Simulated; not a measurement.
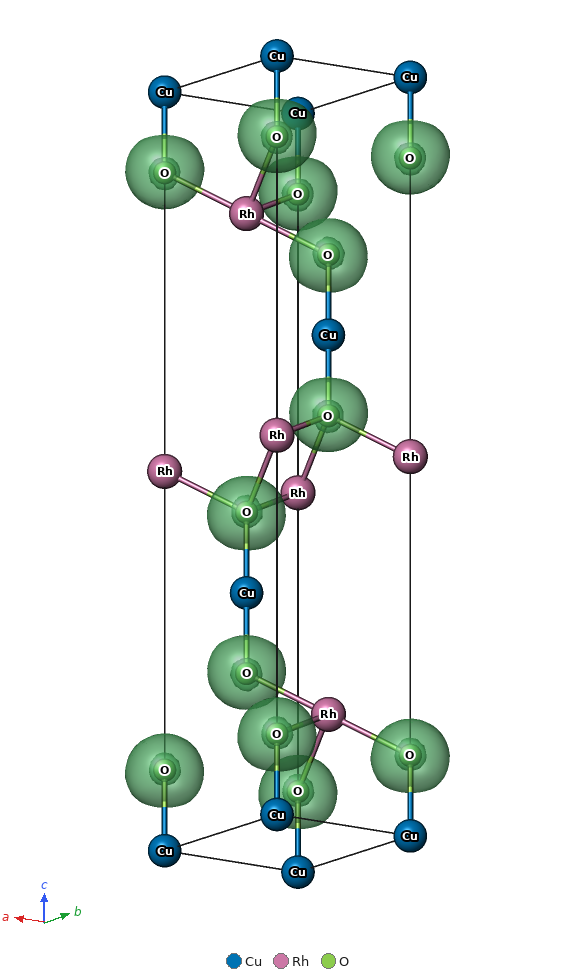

*CuRhO2. Isosurface of the ELF at 0.65 (green), seen at an oblique angle. Core shells and regions of very low density are left out. Sticks mark near contacts.*

Space group R-3m; changed on purpose from its base cell (volume × 0.91, shape and atoms relaxed); computed pressure about 17 GPa in this cell; computed without spin polarisation; Hubbard U of 4 eV on Cu d only.

The calculation used an electronic-structure code, DFT PBE+U, scalar-relativistic, plane waves, PAW.

Core electrons are frozen (PAW), and the valence fields are smoothed inside the atomic spheres.

```cif
data_structure
_symmetry_space_group_name_H-M 'P 1'
_symmetry_Int_Tables_number 1
_cell_length_a 2.9767
_cell_length_b 2.9767
_cell_length_c 17.2319
_cell_angle_alpha 90.000
_cell_angle_beta 90.000
_cell_angle_gamma 120.000
_cell_volume 132.23
loop_
_atom_site_label
_atom_site_type_symbol
_atom_site_fract_x
_atom_site_fract_y
_atom_site_fract_z
_atom_site_occupancy
Cu1 Cu 0.00000 0.00000 0.00000 1
Cu2 Cu 0.66667 0.33333 0.33333 1
Cu3 Cu 0.33333 0.66667 0.66667 1
Rh1 Rh 0.33333 0.66667 0.16667 1
Rh2 Rh 0.00000 0.00000 0.50000 1
Rh3 Rh 0.66667 0.33333 0.83333 1
O1 O 0.00000 0.00000 0.10624 1
O2 O 0.66667 0.33333 0.43957 1
O3 O 0.33333 0.66667 0.77291 1
O4 O 0.66667 0.33333 0.22709 1
O5 O 0.33333 0.66667 0.56043 1
O6 O 0.00000 0.00000 0.89376 1
```

> Identify the bonds, lone pairs and shells in this picture.

The ELF exceeds this value in six regions wrapped around O (the valence shell of each), counted in one cell of 12 atoms. Any copies at cell faces, edges or corners count once.

Values along the shortest contacts:
Cu–O (1.83 Å): the ELF peaks at about 0.85 in the valence shell of O, 0.6 Å from its nucleus, and is about 0.25 at the midpoint (no shared electron pair shows on this line). Rh–O (2.01 Å): the ELF peaks at about 0.85 in the valence shell of O, 0.6 Å from its nucleus, and is about 0.15 at the midpoint.

Timing: the PBE+U fixed-volume relaxation behind this (4 atoms in its input) took 97 s (wall time) on one thread (processor not recorded). Command: `dft run input.yaml --threads 1 --pin off --max-ram 2560MiB --backend cpu --events-out ev --progress --plain --runs-dir out`. The program was a development build.
